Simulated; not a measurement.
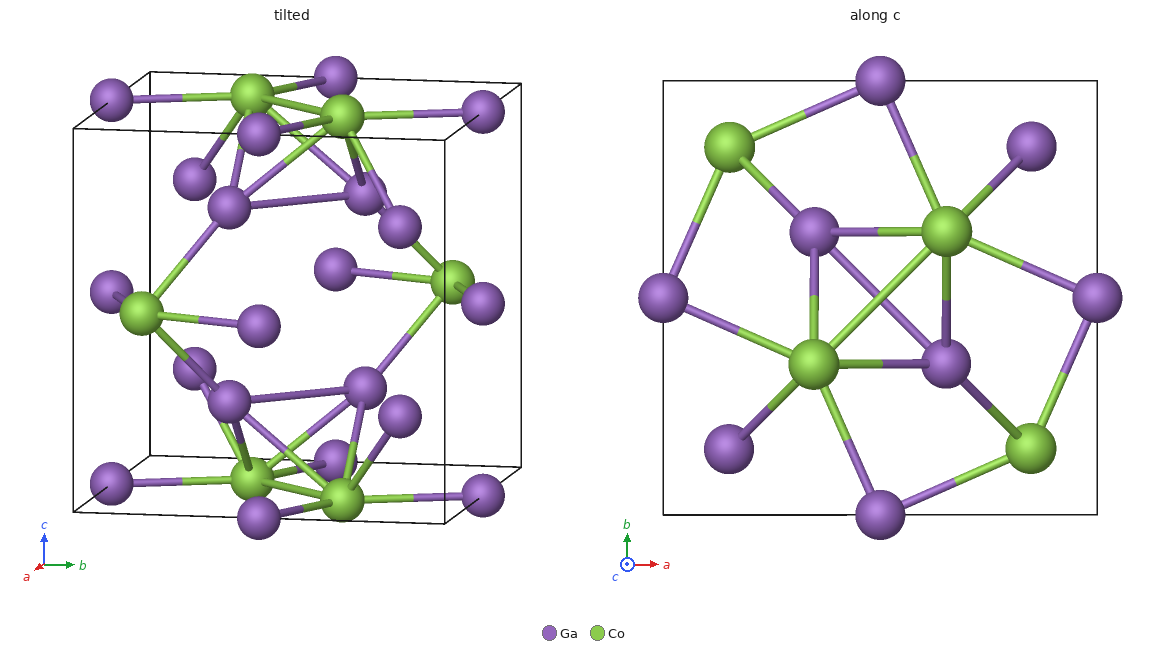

A ball-and-stick picture of a crystal structure, seen slightly off an axis and along the c axis. The lines enclose the conventional unit cell; boundary atoms appear with their images. Cell: a = 6.156 Å, b = 6.156 Å, c = 6.302 Å, α = 90.00°, β = 90.00°, γ = 90.00°.

Formula: Ga$_{3}$Co. It belongs to space group P4_2/mnm (No. 136) and has a primitive tetragonal lattice. It has 16 atoms to the cell (12 Ga, 4 Co). Numbers of contacts at bonding distance: Ga 2 to 4 (mean 3.3) and Co 9.

The structure comes from a structure based on an entry of the Crystallography Open Database. It was relaxed at fixed volume with DFT PBE, scalar-relativistic, plane waves, PAW.

At this level of theory the cell isn't at rest (compressed, at 7 GPa), so its distances can differ from those at equilibrium, the more so the softer the solid.

Time and hardware: the PBE fixed-volume relaxation behind this (16 atoms in its input) took 58 s on 4 threads (processor not recorded). The program was a development build.
